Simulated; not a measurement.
# Al2Te5: what the fields show

Input file:

```
crystal:
  lattice:
    - [0.0, 4.1498865164, 0.0]
    - [-6.7822738503, 2.0749432582, -0.0767888103]
    - [1.7493262642, 0.0, 15.564361914]
  atoms:
    - { symbol: Al, position: [0.0732824501, 0.8534350998, 0.3003831124] }
    - { symbol: Al, position: [0.5732824501, 0.8534350998, 0.8003831124] }
    - { symbol: Al, position: [0.4267175499, 0.1465649002, 0.1996168876] }
    - { symbol: Al, position: [0.9267175499, 0.1465649002, 0.6996168876] }
    - { symbol: Te, position: [0.1536291101, 0.6927417797, 0.4412774486] }
    - { symbol: Te, position: [0.6536291102, 0.6927417797, 0.9412774486] }
    - { symbol: Te, position: [0.3463708899, 0.3072582203, 0.0587225514] }
    - { symbol: Te, position: [0.8463708898, 0.3072582203, 0.5587225515] }
    - { symbol: Te, position: [0.0, 0.0, 0.0] }
    - { symbol: Te, position: [0.5, 0.0, 0.5] }
    - { symbol: Te, position: [0.8759418052, 0.2481163895, 0.3049493082] }
    - { symbol: Te, position: [0.3759418053, 0.2481163895, 0.8049493082] }
    - { symbol: Te, position: [0.6240581948, 0.7518836105, 0.1950506918] }
    - { symbol: Te, position: [0.1240581947, 0.7518836105, 0.6950506918] }
basis:
  ecutwfc: 420
kpoints:
  mp_grid: { grid: [7, 4, 2] }
hamiltonian:
  xc: pbesol
scf:
  occupations: { method: gaussian, width: 0.05 }
output:
  forces: true
  stress: true
  eigenvalues: true
  write_density: true
  write_potential: true
  elf: true
  volumetric_format: npy
```

Run with:

```sh
dft run input.yaml --threads 2 --pin off --max-ram 5120MiB --backend cpu --events-out ev --progress --plain --runs-dir out
```

Space group C2/m; a cell that goes back to a database of computed crystals (as listed there, or changed since), not necessarily the ambient phase.

These are results of DFT PBEsol, scalar-relativistic, plane waves, PAW, not measurements.

In a PAW calculation such maps are meaningful between the atoms, not at the nuclei.

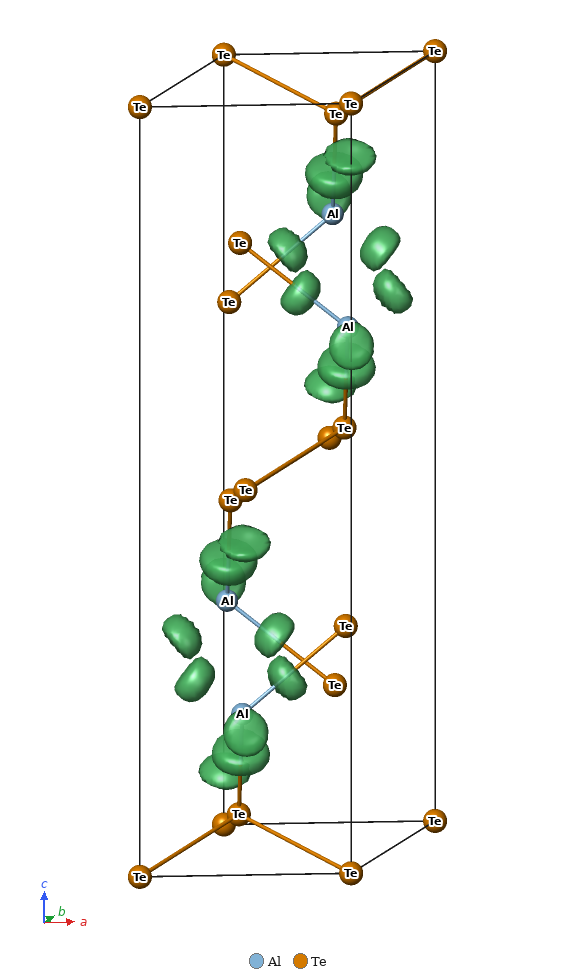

Figure 1. Isosurface of the electron localisation function at 0.8 (green), seen at an oblique angle. Core shells and regions of very low density are left out. Sticks mark near contacts.

Question: Identify the bonds, lone pairs and shells in this picture.

Answer: At this value the surface marks out 16 regions between bonded Al–Te atoms (shared pairs) and four lobes on Te, pointing away from the bonds (lone pairs), counted in one cell of 14 atoms. Regions shared between cells count once. Profiles from the grid: Al–Te (2.58 Å): the ELF peaks at about 0.90 in the valence shell of Te, 1.6 Å from its nucleus, and is about 0.85 at the midpoint. Te–Te (3.00 Å): the ELF peaks at about 0.60 between the atoms.

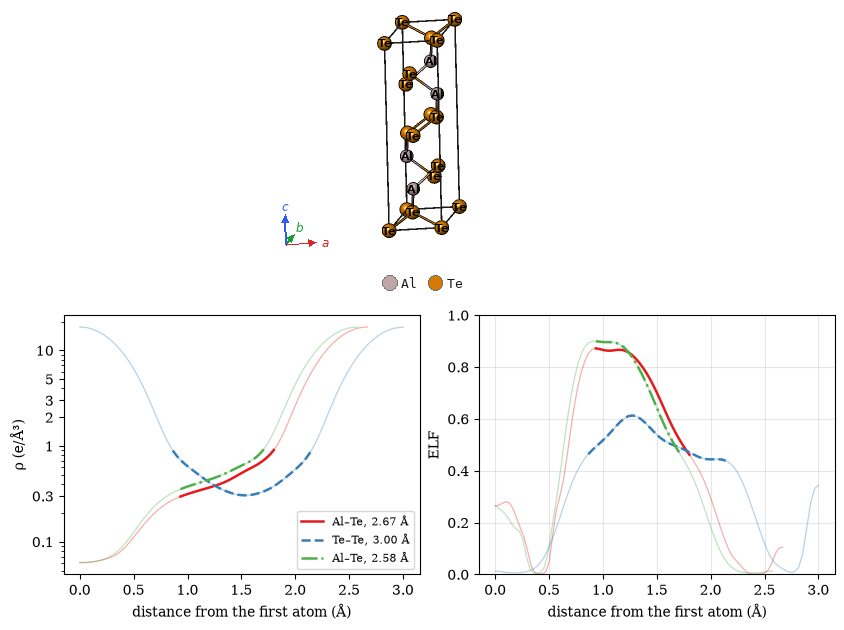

Figure 2. Valence charge density (pseudo) and ELF along straight lines between neighbouring atoms. Thin, pale parts lie inside the atomic spheres. The structure is drawn too.

Question: Compare the contacts.

Answer: Al–Te (2.67 Å): the density is about 0.42 e/Å³ at the midpoint; the ELF peaks at about 0.85 in the valence shell of Te, 1.7 Å from its nucleus, and is about 0.80 at the midpoint.
Te–Te (3.00 Å): ρ is about 0.31 e/Å³ halfway; the ELF peaks at about 0.60 between the atoms.
Al–Te (2.58 Å): the density is about 0.48 e/Å³ at the midpoint; the ELF peaks at about 0.90 in the valence shell of Te, 1.6 Å from its nucleus, and is about 0.85 at the midpoint.

Question: Does the calculation give a band gap?

Answer: It is gapped, with a Kohn–Sham gap of 0.78 eV at the computed k-points, an upper bound to the gap of this method.

The PBEsol single point behind this (14 atoms in its input) took 61 s on 2 threads of Arm Neoverse V1, with a peak memory of 1.4 GiB. The host was shared with other jobs. The program was a development build.
